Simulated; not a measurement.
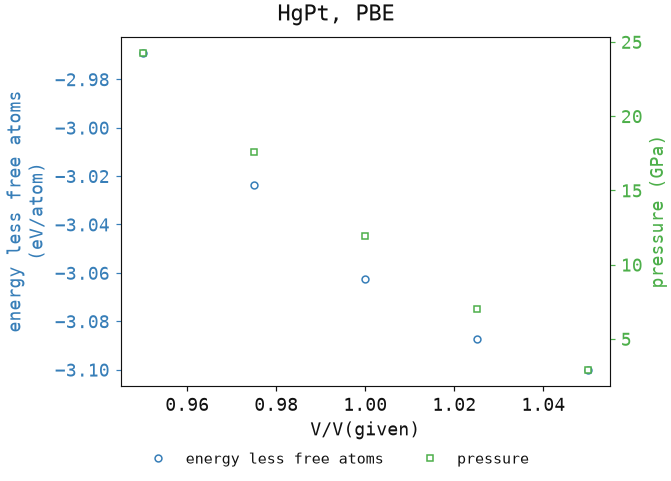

The plot gives the computed energy less free atoms and pressure against V/V(given) for HgPt, space group P4/mmm (No. 123).

The given structure:
```cif
data_structure
_symmetry_space_group_name_H-M 'P 1'
_symmetry_Int_Tables_number 1
_cell_length_a 2.9710
_cell_length_b 2.9710
_cell_length_c 3.8250
_cell_angle_alpha 90.000
_cell_angle_beta 90.000
_cell_angle_gamma 90.000
_cell_volume 33.76
loop_
_atom_site_label
_atom_site_type_symbol
_atom_site_fract_x
_atom_site_fract_y
_atom_site_fract_z
_atom_site_occupancy
Hg1 Hg 0.00000 0.00000 0.00000 1
Pt1 Pt 0.50000 0.50000 0.50000 1
```

Method: periodic Kohn-Sham DFT of a crystal at fixed atoms, scaled to the stated factor times the given cell; pressure positive in compression, energy less spherical unpolarised free atoms. Level: PBE, no spin-orbit coupling.

- method: all-electron LAPW
- relativity: scalar
- k mesh: 12×12×10
- occupations: Fermi–Dirac
- smearing width: 0.03 eV
- basis error target: 0.5 (meV/atom)
- nucleus: Gaussian

V(given) is 16.88 Å³/atom.

**What does the energy less free atoms do across the range?**

It falls from −2.9690 eV/atom at V/V(given) 0.950 to −3.1003 eV/atom at 1.050.

**How does the pressure vary with V/V(given)?**

It falls from 24.3 GPa at V/V(given) 0.950 to 2.9 GPa at 1.050.

Keep in mind: no spin-orbit coupling on heavy atoms; the volumes run don't bracket the minimum of the energy, so any equilibrium value is extrapolated; the atomic fractions, and in a volume scan the shape, are frozen while scaling, which makes layered, chain and framework solids too stiff.

Time and hardware: 5 timed runs behind this (inputs of 2 atoms) took 94 s to 2 min of wall time each (median 1.7 min), on one thread (processor not recorded). Launch command: `dft run input.yaml --threads 1 --pin off --max-ram 2048MiB --backend cpu --events-out ev --progress --plain --runs-dir out`. The program was a development build.
